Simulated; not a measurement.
Read the following structure.

```xyz
27
Lattice="7.9511 0.0000 0.0000 -3.9756 6.8859 0.0000 0.0000 0.0000 7.8496" Properties=species:S:1:pos:R:3 pbc="T T T"
Si    1.7148    0.0000    3.9248
Si    7.0937    1.4851    3.9248
Si    3.1182    5.4008    3.9248
O     6.4364    0.0000    3.9248
O    -3.2182    5.5740    3.9248
O     0.7574    1.3118    3.9248
O     2.6496    4.5919    2.6165
O    -1.3259    6.8846    2.6165
O    -1.3237    2.2953    2.6165
Si    5.6904    2.2953    6.5414
Si    3.1182    3.7804    6.5414
Si    3.1182    0.8102    6.5414
O     2.4608    2.2953    6.5414
O     4.7330    0.9835    6.5414
O     4.7330    3.6071    6.5414
O     2.6496    0.0013    5.2331
O     6.6252    2.2940    5.2331
O     2.6519    4.5906    5.2331
Si    1.7148    4.5906    1.3083
Si   -0.8574    6.0757    1.3083
Si   -0.8574    3.1055    1.3083
O    -1.5148    4.5906    1.3083
O     0.7574    3.2788    1.3083
O     0.7574    5.9024    1.3083
O    -1.3259    2.2966    0.0000
O     2.6496    4.5893    0.0000
O     2.6519    0.0000    0.0000
```

### Work out the structure from the coordinates.

The structure is one of SiO₂. The space group is R32 (No. 155); the lattice is rhombohedral (trigonal R). The cell comprises 9 formula units: 9 Si, 18 O. Each Si atom is coordinated by four O in a tetrahedral arrangement at 1.61 to 1.62 Å. O bonds to two Si in a bent arrangement at 1.61 to 1.62 Å. The bonds build a three-dimensional framework.

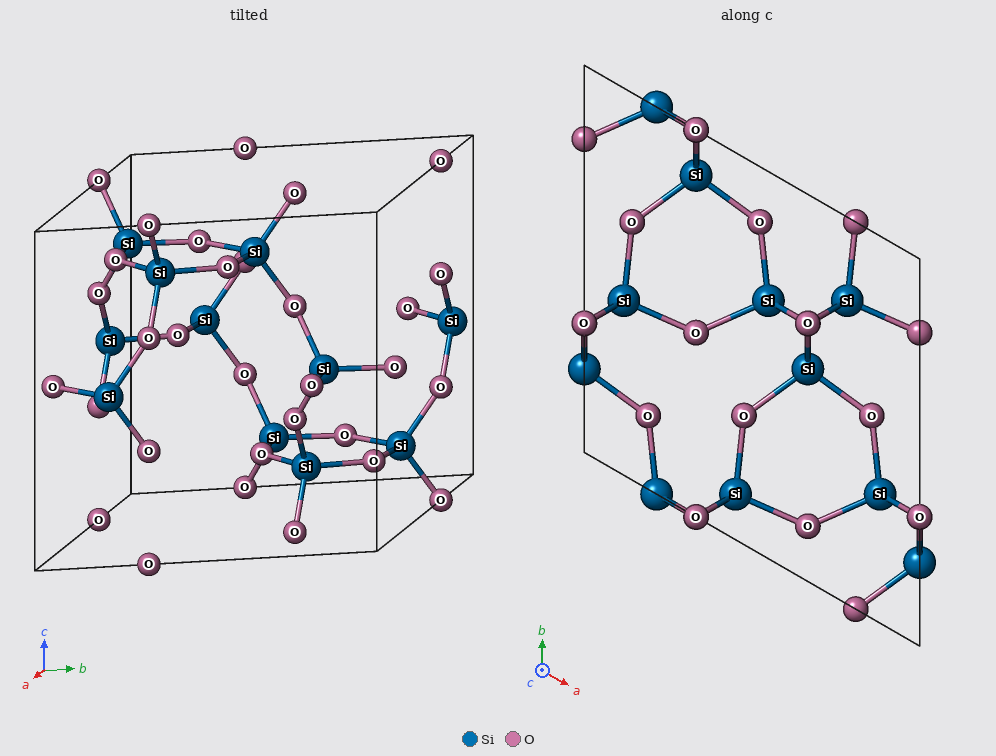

Crystal structure, ball-and-stick style, seen slightly off an axis and along the c axis. The conventional unit cell is outlined; an atom on or near a face, edge or corner is repeated at each equivalent position.

Origin of the cell: a structure listed in the Materials Project. Earlier steps of the study may have refined or changed the cell and positions. It was set up as input for a calculation with the program.

Time and hardware: the PBE single point behind this (9 atoms in its input) lasted 0.05 s of wall time on 2 threads of Intel Xeon 6975P-C (Granite Rapids), with a peak memory of 0.089 GiB. Command: `dft run input.yaml --threads 2 --pin off --max-ram 5120MiB --backend cpu --events-out ev --progress --plain --runs-dir out`. The host was shared, so the time is rough. The program was a development build.
